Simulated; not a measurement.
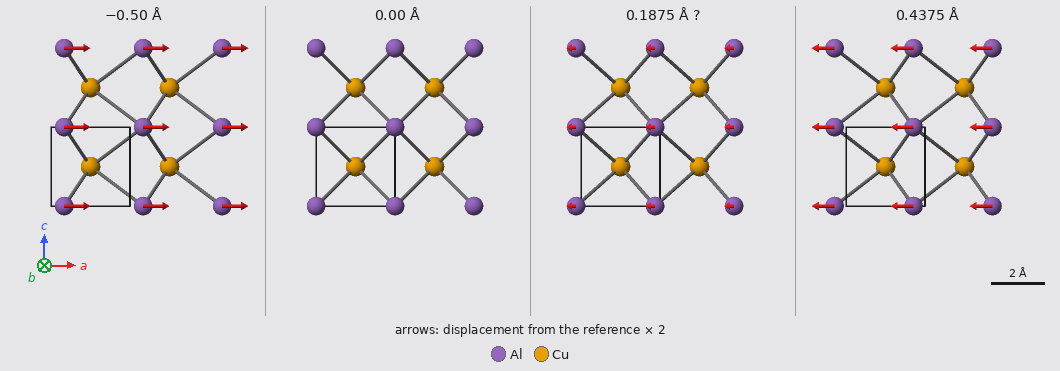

A crystal of AlCu (Pm-3m): the whole Al sublattice is shifted rigidly, towards the nearest copy of atom 1 (Al) at 2.998 Å, all else fixed. A ball-and-stick model of the cell of the calculation, repeated 2 × 3 × 2 with one cell outlined, seen along the b axis. Red arrows: displacements from the reference.

Method: DFT PBEsol, scalar-relativistic, plane waves, PAW. (plane-wave cutoff 420 eV; k-point mesh 16 × 16 × 16; occupations gaussian; smearing width 0.15 eV; no spin polarisation). Energies (free energies at the smearing named) are counted from the cell as listed in its source, which wasn't relaxed.

| displacement (Å) | E − E(ref) (meV/cell) |
| --- | --- |
| −0.5000 | 461 |
| −0.2500 | 115 |
| 0.0000 | 0 |
| 0.0625 | 7 |
| 0.1250 | 29 |
| 0.1875 | ? |
| 0.3125 | 181 |
| 0.3750 | 260 |
| 0.4375 | 354 |

Question: One row is withheld. What is its energy?

Answer: A straight line between the two neighbours gives 80 meV/cell. A cubic through the four nearest rows (0.0625, 0.1250, 0.3125, 0.3750) gives, with Lagrange weights, (−0.3000)(7) + (1.0000)(29) + (0.5000)(181) + (−0.2000)(260) = 65 meV/cell. The calculation gives 65 meV/cell, so the cubic is right to the digits shown and the straight line 15 meV/cell too high, as the curve bends upwards here.

The whole profile:

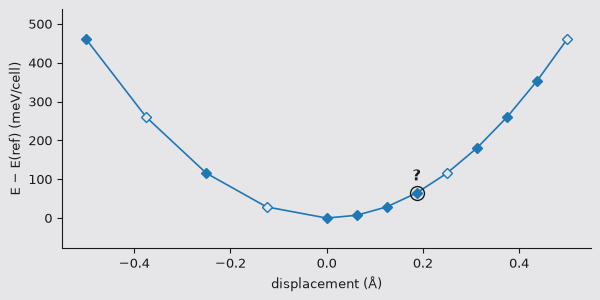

Timing: 9 of the runs behind this (PBEsol single point; inputs of 2 atoms) took 7.9 to 22 s of wall time each (median 14 s), on one thread of AMD EPYC 7R43 (Zen 3) or Intel Xeon Platinum 8259CL (Skylake/Cascade Lake). Launch command: `dft run input.yaml --threads 1 --pin off --max-ram 2560MiB --backend cpu --events-out ev --progress --plain --runs-dir out`. The hosts were shared with other jobs. The program was a development build.
